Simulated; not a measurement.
## Cu: geometry relaxation (part 1 of 3)

- system: Cu (7 atoms in the cell)
- method: DFT PBE, scalar-relativistic, plane waves, PAW, no spin polarisation

The structure derives from an entry of the Crystallography Open Database. It belongs to a series of runs on one base structure; here: wire along [0 0 1], 7 atoms a period. Figures and captions count atoms from 1; the log counts them from 0 in places.

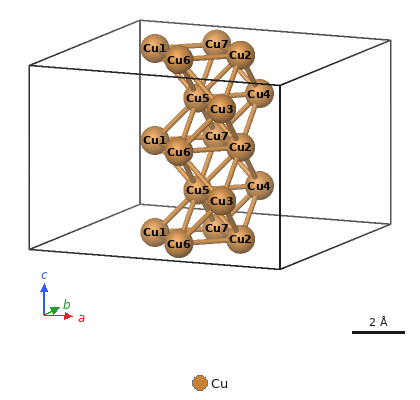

*The starting structure (ball-and-stick view of the 2 repeat of the cell, with the vacuum cut short, seen slightly off an axis; atoms are numbered from 1 in the order of the input). An atom can appear more than once, as a periodic image.*

Input file
```yaml
crystal:
  lattice:
    - [12.6, 0.0, 0.0]
    - [0.0, 12.9, 0.0]
    - [0.0, 0.0, 3.6297482988]
  atoms:
    - { symbol: Cu, position: [0.3559623691, 0.5, 0.0] }
    - { symbol: Cu, position: [0.6440376309, 0.5, 0.0] }
    - { symbol: Cu, position: [0.6440376309, 0.3593120814, 0.5] }
    - { symbol: Cu, position: [0.6440376309, 0.6406879186, 0.5] }
    - { symbol: Cu, position: [0.5, 0.5, 0.5] }
    - { symbol: Cu, position: [0.5, 0.3593120814, 0.0] }
    - { symbol: Cu, position: [0.5, 0.6406879186, 0.0] }
basis:
  ecutwfc: 420
kpoints:
  mp_grid: { grid: [1, 1, 15] }
hamiltonian:
  xc: pbe
scf:
  occupations: { method: gaussian, width: 0.05 }
output:
  forces: true
  stress: true
  eigenvalues: true
  populations: true
  write_density: true
  write_potential: true
  elf: true
  volumetric_format: npy
relax:
  adjacent_minimum: "off"
  f_tol: 0.02
  max_steps: 45
  cell: { fix: [a, b, alpha, beta, gamma], stress_tol: 0.03 }
```

Launch command:
```bash
dft run input.yaml --threads 4 --pin off --max-ram 11264MiB --backend cpu --events-out ev --progress --plain --runs-dir out
```

Output
```
Engine: dft, aarch64-unknown-linux-gnu
Pseudopotentials: kind: paw
Pseudopotential: Cu, paw, valence charge 19, recommended cutoff 420 eV (normal), Cu.paw
Functional definition: PBE
  parameter kappa = 0.804
  parameter beta = 0.06672455060314922
  exchange = pbe_x(kappa = kappa, mu = beta*pi^2/3)
  correlation = pbe_c(beta = beta)
Crystal: 7 atoms, lattice volume = 589.979 Å³
Basis set: ecut = 420 eV, 11493 PW (Γ), exchange–correlation on 180×180×50 points (8 copies of the dense FFT grid, shifted against one another)
Bands: 80, of which v1, the nominal top of the filled ones, is band 67 counted from 1 (66 counted from 0)
Symmetry: 4 space group operations
Space group: Pmm2 (ITA 25), of the structure as read, at distance tolerance 8.4e-5 Å
k-points: 8 of 15
Non-local potential: Cu, projectors of the file, l = 0: 3, l = 1: 2, l = 2: 3, l = 3: 1
PAW form: soft (Blöchl's): semilocal exchange-correlation on the pseudo side does not see the compensation charge
PAW one-centre angular grid: Cu, 590 points (default); XC on 64 Gauss nodes
Initial density: superposition of atomic densities (neutral atoms: chi_scale 0, normalization atom), corrected by the library's trained network
Initial wavefunctions: pseudopotential atomic-orbital guess
Functional: x = pbe(κ = 0.804, μ = 0.2195149727645171), c = pbe(β = 0.06672455060314922)
SCF iter   1: F=—  HF=-46368.936311 eV  |F-HF|=—  |Δ(HF+E_count)|=         —  Δρ=3.19e-3  dr2=8.08e-2  ethr=1.77e-3  ⟨swp⟩=9.5  Hψ=2891  notcnv=0  defer=9
preconditioner: auto → LDOS  [insulator: Δε(μ)=0.062 eV  Ē_g=5.666 eV  σ=0.050 eV  W_gap=0.55  n_scr=102 (ndim 8)  ℏωp=13.4 eV  f_vac=0.745  D(μ)=4.83/eV (n_scr^D=20)  ε∞_Penn≈6.6  β→1.0]
SCF iter   2: F=—  HF=-46368.944278 eV  |F-HF|=—  |Δ(HF+E_count)|=   7.97e-3  Δρ=4.17e-3  dr2=7.81e-2  ethr=6.07e-5  ⟨swp⟩=2.4  Hψ=1098  notcnv=0  defer=59
SCF iter   3: F=—  HF=-46368.947373 eV  |F-HF|=—  |Δ(HF+E_count)|=   3.10e-3  Δρ=4.36e-3  dr2=6.79e-2  ethr=5.87e-5  ⟨swp⟩=2.0  Hψ=1114  notcnv=0  defer=59
SCF iter   4: F=—  HF=-46368.936889 eV  |F-HF|=—  |Δ(HF+E_count)|=   1.05e-2  Δρ=2.22e-3  dr2=1.85e-2  ethr=5.11e-5  ⟨swp⟩=1.9  Hψ=781  notcnv=0  defer=59
SCF iter   5: F=—  HF=-46368.934142 eV  |F-HF|=—  |Δ(HF+E_count)|=   2.75e-3  Δρ=9.66e-4  dr2=3.82e-3  ethr=1.39e-5  ⟨swp⟩=2.0  Hψ=874  notcnv=0  defer=59
SCF iter   6: F=—  HF=-46368.933465 eV  |F-HF|=—  |Δ(HF+E_count)|=   6.76e-4  Δρ=1.19e-4  dr2=1.25e-4  ethr=2.87e-6  ⟨swp⟩=2.0  Hψ=895  notcnv=0  defer=59
SCF iter   7: F=—  HF=-46368.933509 eV  |F-HF|=—  |Δ(HF+E_count)|=   4.42e-5  Δρ=1.61e-4  dr2=1.15e-4  ethr=9.38e-8  ⟨swp⟩=2.0  Hψ=982  notcnv=0  defer=59
SCF iter   8: F=—  HF=-46368.933468 eV  |F-HF|=—  |Δ(HF+E_count)|=   4.14e-5  Δρ=5.75e-5  dr2=2.58e-5  ethr=8.65e-8  ⟨swp⟩=2.0  Hψ=880  notcnv=0  defer=59
SCF iter   9: F=—  HF=-46368.933361 eV  |F-HF|=—  |Δ(HF+E_count)|=   1.07e-4  Δρ=3.48e-5  dr2=6.87e-6  ethr=1.94e-8  ⟨swp⟩=2.0  Hψ=873  notcnv=0  defer=59
SCF iter  10: F=—  HF=-46368.933362 eV  |F-HF|=—  |Δ(HF+E_count)|=   8.32e-7  Δρ=1.09e-5  dr2=9.90e-7  ethr=5.16e-9  ⟨swp⟩=2.0  Hψ=884  notcnv=0  defer=59
SCF iter  11: F=—  HF=-46368.933365 eV  |F-HF|=—  |Δ(HF+E_count)|=   2.90e-6  Δρ=8.78e-6  dr2=3.38e-7  ethr=7.44e-10  ⟨swp⟩=2.2  Hψ=896  notcnv=0  defer=59
SCF iter  12: F=—  HF=-46368.933365 eV  |F-HF|=—  |Δ(HF+E_count)|=   4.41e-7  Δρ=5.25e-6  dr2=1.45e-7  ethr=2.54e-10  ⟨swp⟩=2.0  Hψ=1036  notcnv=0  defer=59
SCF iter  13: F=-46368.933366 eV  HF=-46368.933366 eV  |F-HF|=7.27e-9  |Δ(HF+E_count)|=   1.68e-7  Δρ=1.51e-6  dr2=2.20e-8  ethr=7.52e-11  ⟨swp⟩=21.5  Hψ=4662  notcnv=0
the search or the solves at the SCF's close seem to have found levels that the self-consistency loop had missed (the run counts 1). By its estimate they hold under 1e-12 electrons; where the run keeps them, the occupations were computed again with them
SCF 1 converged in 13 iterations: F = -46368.933366 eV  dr2 = 2.20e-8
  greatest PAW one-centre occupation: 1.000 electrons in one spin orbital (limit 2), on the Cu atom at site 0 (counted from 0), in its partial waves of l = 0
relax step   1: F+E_penalty+E_count = -46368.93336557 eV  Δ(F+E_penalty+E_count) = +0.000e0 eV  max|allowed force component| = 9.162e-1 eV/Å  Δτ_max = 0.0000 Å  P = -1.433 GPa  Ω = 589.979 Å³  fix = [a, b, alpha, beta, gamma]  reactions: a -1.259, b -1.138 GPa  (13 SCF iters, dr2 threshold 1.00e-7 eV, accepted)
Crystal: 7 atoms, lattice volume = 576.629 Å³
Basis set: ecut = 420 eV, 11235 PW (Γ), exchange–correlation on 180×180×50 points (8 copies of the dense FFT grid, shifted against one another)
Initial density: handed on by an earlier stage of this run
Initial wavefunctions: those handed on with the density
iter 1 solved again at ethr=1.19e-4 eV; its pass at ethr=3.10e-3 eV (dr2=1.58e-1 eV) is discarded
SCF iter   1: F=—  HF=-46369.285067 eV  |F-HF|=—  |Δ(HF+E_count)|=         —  Δρ=6.56e-3  dr2=1.63e-1  ethr=1.19e-4  ⟨swp⟩=2.5  Hψ=2938  notcnv=0
preconditioner: auto → LDOS  [metal: Δε(μ)=0.042 eV  Ē_g=5.759 eV  σ=0.050 eV  W_gap=0.43  n_scr=102 (ndim 8)  ℏωp=13.6 eV  f_vac=0.751  D(μ)=6.10/eV (n_scr^D=20)  β→1.0]
SCF iter   2: F=—  HF=-46369.498432 eV  |F-HF|=—  |Δ(HF+E_count)|=   2.13e-1  Δρ=1.79e-2  dr2=1.07e0  ethr=1.19e-4  ⟨swp⟩=3.4  Hψ=1457  notcnv=0  recentre
SCF iter   3: F=—  HF=-46369.257009 eV  |F-HF|=—  |Δ(HF+E_count)|=   2.41e-1  Δρ=2.74e-3  dr2=2.83e-2  ethr=1.19e-4  ⟨swp⟩=2.0  Hψ=1303  notcnv=0  defer=57
SCF iter   4: F=—  HF=-46369.251383 eV  |F-HF|=—  |Δ(HF+E_count)|=   5.63e-3  Δρ=7.52e-4  dr2=2.66e-3  ethr=2.13e-5  ⟨swp⟩=2.0  Hψ=929  notcnv=0  defer=57
SCF iter   5: F=—  HF=-46369.251041 eV  |F-HF|=—  |Δ(HF+E_count)|=   3.42e-4  Δρ=2.66e-4  dr2=3.72e-4  ethr=2.00e-6  ⟨swp⟩=2.0  Hψ=853  notcnv=0  defer=57
SCF iter   6: F=—  HF=-46369.251014 eV  |F-HF|=—  |Δ(HF+E_count)|=   2.64e-5  Δρ=2.34e-4  dr2=2.41e-4  ethr=2.79e-7  ⟨swp⟩=2.0  Hψ=910  notcnv=0  defer=57
SCF iter   7: F=—  HF=-46369.250998 eV  |F-HF|=—  |Δ(HF+E_count)|=   1.63e-5  Δρ=8.13e-5  dr2=5.40e-5  ethr=1.81e-7  ⟨swp⟩=2.0  Hψ=904  notcnv=0  defer=57
SCF iter   8: F=—  HF=-46369.250999 eV  |F-HF|=—  |Δ(HF+E_count)|=   9.72e-7  Δρ=3.40e-5  dr2=1.12e-5  ethr=4.06e-8  ⟨swp⟩=2.0  Hψ=813  notcnv=0  defer=57
SCF iter   9: F=—  HF=-46369.251002 eV  |F-HF|=—  |Δ(HF+E_count)|=   3.34e-6  Δρ=2.12e-5  dr2=4.04e-6  ethr=8.41e-9  ⟨swp⟩=2.0  Hψ=891  notcnv=0  defer=57
iter 10 did not close the SCF: its close was put off until two iterations running show no level that it waits for move by more than its bar (scf_convergence_deferred on its scf_iter line)
SCF iter  10: F=-46369.251003 eV  HF=-46369.251003 eV  |F-HF|=5.59e-7  |Δ(HF+E_count)|=   7.05e-7  Δρ=8.34e-6  dr2=6.24e-7  ethr=5.26e-10  ⟨swp⟩=15.9  Hψ=5435  notcnv=0
iter 11 did not close the SCF: its close was put off until two iterations running show no level that it waits for move by more than its bar (scf_convergence_deferred on its scf_iter line)
SCF iter  11: F=-46369.251004 eV  HF=-46369.251004 eV  |F-HF|=2.06e-8  |Δ(HF+E_count)|=   8.71e-7  Δρ=4.78e-6  dr2=1.35e-7  ethr=4.69e-10  ⟨swp⟩=10.8  Hψ=4630  notcnv=0
SCF iter  12: F=-46369.251004 eV  HF=-46369.251004 eV  |F-HF|=7.45e-8  |Δ(HF+E_count)|=   1.30e-7  Δρ=4.21e-6  dr2=8.97e-8  ethr=1.01e-10  ⟨swp⟩=10.0  Hψ=4710  notcnv=0
SCF 2 converged in 12 iterations: F = -46369.251004 eV  dr2 = 8.97e-8
relax step   2: F+E_penalty+E_count = -46369.25100382 eV  Δ(F+E_penalty+E_count) = -3.176e-1 eV  max|allowed force component| = 4.498e-1 eV/Å  Δτ_max = 0.0697 Å  P = -0.762 GPa  Ω = 576.629 Å³  energy of the carried Pulay correction = +1.438e-3 eV  fix = [a, b, alpha, beta, gamma]  reactions: a -0.569, b -0.510 GPa  (12 SCF iters, dr2 threshold 7.00e-7 eV, accepted)
[... from here on the SCF iterations and repeated set-up lines of each step are left out, up to the last step ...]
SCF 3 converged in 12 iterations: F = -46369.371255 eV  dr2 = 2.91e-7
relax step   3: F+E_penalty+E_count = -46369.37125470 eV  Δ(F+E_penalty+E_count) = -1.203e-1 eV  max|allowed force component| = 4.229e-1 eV/Å  Δτ_max = 0.0646 Å  P = +0.379 GPa  Ω = 549.590 Å³  energy of the carried Pulay correction = +4.454e-3 eV  fix = [a, b, alpha, beta, gamma]  reactions: a +0.559, b +0.480 GPa  (12 SCF iters, dr2 threshold 7.00e-7 eV, accepted)
SCF 4 converged in 11 iterations: F = -46369.527348 eV  dr2 = 3.85e-7
relax step   4: F+E_penalty+E_count = -46369.52734802 eV  Δ(F+E_penalty+E_count) = -1.561e-1 eV  max|allowed force component| = 3.107e-1 eV/Å  Δτ_max = 0.1043 Å  P = +0.095 GPa  Ω = 520.091 Å³  energy of the carried Pulay correction = +7.912e-3 eV  fix = [a, b, alpha, beta, gamma]  reactions: a +0.421, b +0.482 GPa  (11 SCF iters, dr2 threshold 7.00e-7 eV, accepted)
SCF 5 converged in 11 iterations: F = -46369.714546 eV  dr2 = 6.52e-7
relax step   5: F+E_penalty+E_count = -46369.71454571 eV  Δ(F+E_penalty+E_count) = -1.872e-1 eV  max|allowed force component| = 4.837e-1 eV/Å  Δτ_max = 0.0575 Å  P = +0.285 GPa  Ω = 496.877 Å³  energy of the carried Pulay correction = +1.077e-2 eV  fix = [a, b, alpha, beta, gamma]  reactions: a +0.898, b +0.644 GPa  (11 SCF iters, dr2 threshold 7.00e-7 eV, accepted)
SCF 6 converged in 10 iterations: F = -46369.997755 eV  dr2 = 2.86e-7
relax step   6: F+E_penalty+E_count = -46369.99775491 eV  Δ(F+E_penalty+E_count) = -2.832e-1 eV  max|allowed force component| = 5.873e-1 eV/Å  Δτ_max = 0.0805 Å  P = +0.398 GPa  Ω = 470.548 Å³  energy of the carried Pulay correction = +1.416e-2 eV  fix = [a, b, alpha, beta, gamma]  reactions: a +1.070, b +0.840 GPa  (10 SCF iters, dr2 threshold 7.00e-7 eV, accepted)
SCF 7 converged in 13 iterations: F = -46370.415869 eV  dr2 = 1.70e-7
relax step   7: F+E_penalty+E_count = -46370.41586890 eV  Δ(F+E_penalty+E_count) = -4.181e-1 eV  max|allowed force component| = 6.769e-1 eV/Å  Δτ_max = 0.0998 Å  P = +0.446 GPa  Ω = 443.993 Å³  energy of the carried Pulay correction = +1.775e-2 eV  fix = [a, b, alpha, beta, gamma]  reactions: a +1.343, b +1.019 GPa  (13 SCF iters, dr2 threshold 7.00e-7 eV, accepted)
SCF 8 converged in 10 iterations: F = -46370.919130 eV  dr2 = 5.48e-7
relax step   8: F+E_penalty+E_count = -46370.91912979 eV  Δ(F+E_penalty+E_count) = -5.033e-1 eV  max|allowed force component| = 3.096e-1 eV/Å  Δτ_max = 0.1718 Å  P = -0.121 GPa  Ω = 415.199 Å³  energy of the carried Pulay correction = +2.186e-2 eV  fix = [a, b, alpha, beta, gamma]  reactions: a +0.170, b +0.169 GPa  (10 SCF iters, dr2 threshold 7.00e-7 eV, accepted)
SCF 9 converged in 12 iterations: F = -46371.053617 eV  dr2 = 2.25e-7
relax step   9: F+E_penalty+E_count = -46371.05361671 eV  Δ(F+E_penalty+E_count) = -1.345e-1 eV  max|allowed force component| = 1.335e-1 eV/Å  Δτ_max = 0.2000 Å  P = +0.101 GPa  Ω = 405.717 Å³  energy of the carried Pulay correction = +2.327e-2 eV  fix = [a, b, alpha, beta, gamma]  reactions: a +0.184, b +0.232 GPa  (12 SCF iters, dr2 threshold 7.00e-7 eV, accepted)
SCF 10 converged in 10 iterations: F = -46371.066052 eV  dr2 = 6.62e-7
relax step  10: F+E_penalty+E_count = -46371.06605215 eV  Δ(F+E_penalty+E_count) = -1.244e-2 eV  max|allowed force component| = 3.117e-2 eV/Å  Δτ_max = 0.0468 Å  P = -0.011 GPa  Ω = 402.682 Å³  energy of the carried Pulay correction = +2.372e-2 eV  fix = [a, b, alpha, beta, gamma]  reactions: a +0.012, b +0.044 GPa  (10 SCF iters, dr2 threshold 7.00e-7 eV, accepted)
SCF 11 converged in 12 iterations: F = -46371.067282 eV  dr2 = 4.37e-8
relax step  11: F+E_penalty+E_count = -46371.06728210 eV  Δ(F+E_penalty+E_count) = -1.230e-3 eV  max|allowed force component| = 1.886e-2 eV/Å  Δτ_max = 0.0144 Å  P = -0.018 GPa  Ω = 401.132 Å³  energy of the carried Pulay correction = +2.396e-2 eV  fix = [a, b, alpha, beta, gamma]  reactions: a -0.009, b -0.020 GPa  (12 SCF iters, dr2 threshold 6.07e-8 eV, accepted)
SCF 12 converged in 18 iterations: F = -46371.051775 eV  dr2 = 6.28e-12
relax step  12: F+E_penalty+E_count = -46371.05177461 eV  Δ(F+E_penalty+E_count) = +1.551e-2 eV  max|allowed force component| = 2.028e-2 eV/Å  Δτ_max = 0.0000 Å  P = -0.019 GPa  Ω = 401.132 Å³  fix = [a, b, alpha, beta, gamma]  reactions: a -0.006, b -0.017 GPa  stress off target by 3.33e-2 GPa on what of the cell is left free  SCF on the basis re-selected at this cell (its energy is not comparable with the rows above)  (18 SCF iters)
SCF 13 converged in 11 iterations: F = -46371.051974 eV  dr2 = 9.21e-9
relax step  13: F+E_penalty+E_count = -46371.05197376 eV  Δ(F+E_penalty+E_count) = -1.992e-4 eV  max|allowed force component| = 3.959e-3 eV/Å  Δτ_max = 0.0037 Å  P = -0.008 GPa  Ω = 400.578 Å³  energy of the carried Pulay correction = +1.019e-4 eV  fix = [a, b, alpha, beta, gamma]  reactions: a -0.019, b -0.008 GPa  (11 SCF iters, dr2 threshold 2.57e-8 eV, accepted)
iter 1 solved again at ethr=8.37e-6 eV; its pass at ethr=3.10e-3 eV (dr2=1.11e-2 eV) is discarded
```

The PBE cell relaxation behind this (7 atoms in its input) needed 3.6 min of wall time on 4 threads of Arm Neoverse V2, with a peak memory of 1.3 GiB. The host was shared with other jobs. The program was a development build.
